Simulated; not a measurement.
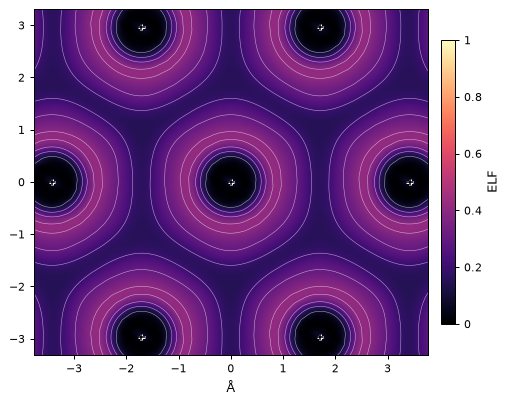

The ELF on a plane through atoms (crosses mark nuclei in the plane).

Level of theory: DFT PBE+D3(BJ), scalar-relativistic, plane waves, PAW.

Candidates:
A. CaCN2, a = 3.68 Å, b = 3.68 Å, c = 14.96 Å, α = 90.00°, β = 90.00°, γ = 120.00°. Space group R-3m.
B. Tl, a = 3.42 Å, b = 3.42 Å, c = 11.24 Å, α = 90.00°, β = 90.00°, γ = 120.00°. Space group P6₃/mmc; a structure from a database of computed crystals, not necessarily the ambient phase; changed on purpose from its base cell (volume × 0.97, shape and atoms relaxed).

**Which candidate gave the map?**

Candidate B: Tl on the (001) plane of the conventional cell, which holds Tl. Tl–Tl (3.42 Å): the ELF is about 0.15 at the midpoint: no shared electron pair shows on this line.

Timing: of two timed runs behind this (inputs of 4 atoms), the shorter took 21 s of wall time and the longer 47 s, on one thread of Arm Neoverse V2. The hosts were shared, and the program was a development build.
